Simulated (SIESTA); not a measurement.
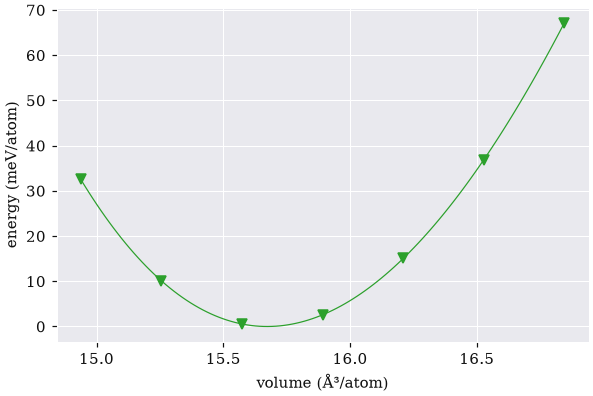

The plot gives the computed energy against volume.

Method: DFT in numerical atomic orbitals with pseudopotentials, no spin polarisation; energies at scaled volumes of the given cell, shape and fractions fixed, counted from the fit's minimum, third-order Birch-Murnaghan fit (SIESTA 5.4.2). Level: PBE.

> For which of these solids was it computed?
A. Mo, Im-3m (No. 229)
B. C, Fd-3m (No. 227)
C. ZnS, F-43m (No. 216)

A, Mo: energy from 0.55 meV/atom to 67.09 meV/atom, V0 15.67 Å³/atom, B0 278 GPa. The others give: ZnS, energy from 0.20 meV/atom to 41.91 meV/atom, V0 20.35 Å³/atom, B0 70.3 GPa; C, energy from 0.04 meV/atom to 50.57 meV/atom, V0 5.773 Å³/atom, B0 430 GPa.

For ZnS, limits of the calculation: mulliken charges mean little with such far-reaching orbitals; short basis over semicore shells; valence orbitals made in semicore potential.

Time and hardware: 3 timed runs behind this (PBE equation of state) took 4.1 to 8.3 min of wall time each, on one thread of various Intel Xeon processors. The hosts were shared with other jobs.
